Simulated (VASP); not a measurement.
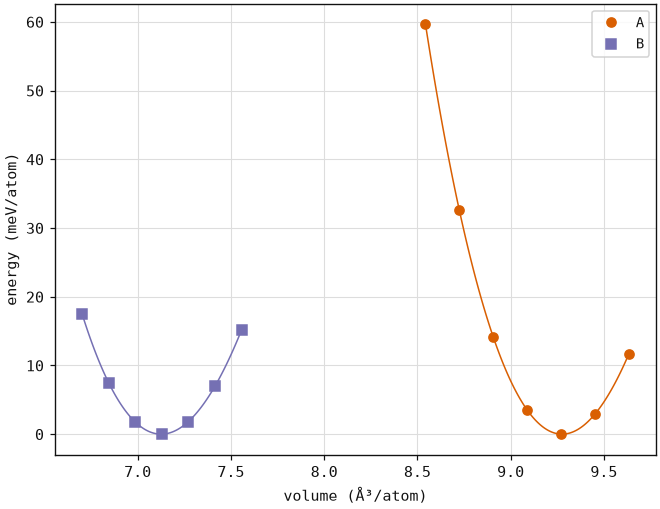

The figure compares two calculations of the energy against volume, each curve from its own zero. The first is for NbB₂, space group P6/mmm (No. 191).

The cell holds 3 atoms.

Method: plane-wave DFT, no spin polarisation; energies at scaled volumes of the given cell, shape and fractions fixed, counted from the fit's minimum, third-order Birch-Murnaghan fit (VASP 6.6.1). Level: PBE.

- k mesh: 10×10×8
- occupations: Fermi–Dirac
- smearing width: 0.05 eV
- potentials: VASP PAW PBE potentials, recommended
- wave cutoff: 520 eV

In the second, Nb is replaced by Be on all its sites, which gives BeB₂ in the same structure. The second calculation uses k mesh 10×10×9.

Q: Which of A and B is the second calculation, and what did the change do?

A: B. The equilibrium volume falls from 9.28 to 7.13 Å³/atom (−23 %) and the bulk modulus falls from 288 to 203 GPa (−30 %).

For both, limits of the calculation: the atomic fractions, and in a volume scan the shape, are frozen while scaling, which makes layered, chain and framework solids too stiff.

V0 and the bulk modulus come from third-order Birch–Murnaghan fits.

Wall-clock times with 3 atoms in the input: PBE single point (2 runs), 8.7 to 16 s each; PBE equation of state (14 runs), 8.9 s to 1.9 min each. They ran on one MPI rank of Intel Xeon Platinum 8488C (Sapphire Rapids). Launch command: `mpirun -np 1 vasp_std > vasp.out`. This isn't a like-for-like benchmark. The hosts were shared with other jobs, which can slow a run.
